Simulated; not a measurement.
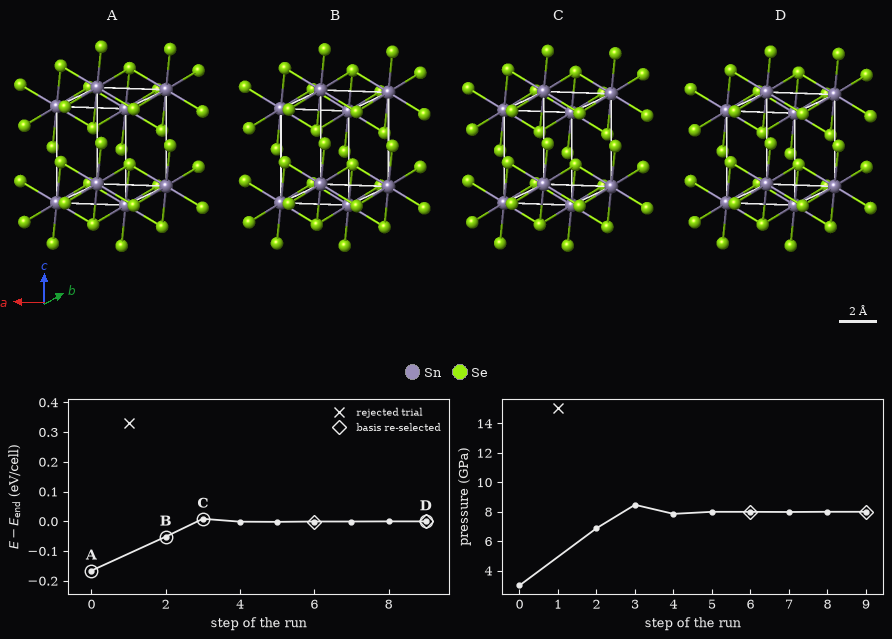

Frames of a relaxation of a crystal of SnSe2 (set up in P-3m1), marked on the history of the run. A ball-and-stick model of the cell of the calculation, seen from a free direction.

Case: relaxed at 8 GPa.

These are results of DFT PBE+D3(BJ), scalar-relativistic, plane waves, PAW, not measurements. Settings: plane-wave cutoff 420 eV; k-point mesh 12 × 12 × 8; occupations fermi dirac; smearing width 0.15 eV; target pressure 8 GPa; no spin polarisation; cell and atoms relaxed; force threshold 0.001 eV/Å; at most 60 steps.

### Describe the path.

The largest moves relative to the cell, 0.072 Å, are those of Se atoms. Sn stays in place. The volume changes by −7.1 %, with a = b 3.810 → 3.759 Å (−1.3 %), c 5.637 → 5.378 Å (−4.6 %). Among the contacts that change: Se–Sn 2.715 → 2.691 Å. The space group stays P-3m1 (No. 164). Over 6 accepted moves (9 points after the start) the energy rises by 0.166 eV per cell of the calculation. With the target pressure of 8 GPa, the enthalpy E + pV changes by −86.3 meV per cell of the calculation. Pressure: 3.00 GPa at the start and 8.00 GPa at the end. The line search rejected the trial step at point 1 of the run, counted from 0. At 2 points the geometry stayed and the basis and grid were re-selected for the new cell (energy shift of 1.2 meV per cell of the calculation at most each time). Energy changes below include the shifts from bases selected anew. From step 0 to 2: Se atoms move most (0.04 Å), volume −5.5 %, energy +0.114 eV per cell of the calculation. From step 2 to 3: Se atoms move most (0.02 Å), volume −2.0 %, energy +60.1 meV per cell of the calculation. From step 3 to 9: volume +0.3 %, energy −8.7 meV per cell of the calculation.

```tsv
step	E − E(0), meV/atom	largest force component, eV/Å	pressure, GPa	volume, Å³/atom	note
0	0.00	0.0001	3.00	23.619	
1	165.93	0.1009	15.06	20.422	rejected
2	38.07	0.0296	6.88	22.325	
3	58.11	0.0439	8.48	21.880	
4	54.89	0.0487	7.86	21.938	
5	54.70	0.0009	8.00	21.940	
6	55.08	0.0016	8.00	21.940	same geometry, new basis
7	55.08	0.0013	7.99	21.940	
8	55.22	0.0000	8.00	21.937	
9	55.22	0.0000	8.00	21.937	same geometry, new basis
```

The PBE+D3(BJ) cell relaxation behind this (3 atoms in its input) took 2.2 min of wall time on one thread of Intel Xeon Platinum 8375C (Ice Lake), with a peak memory of 0.54 GiB. The command was `dft run input.yaml --threads 1 --pin off --max-ram 3072MiB --backend cpu --events-out ev --progress --plain --runs-dir out`. The host was shared, and the program was a development build.
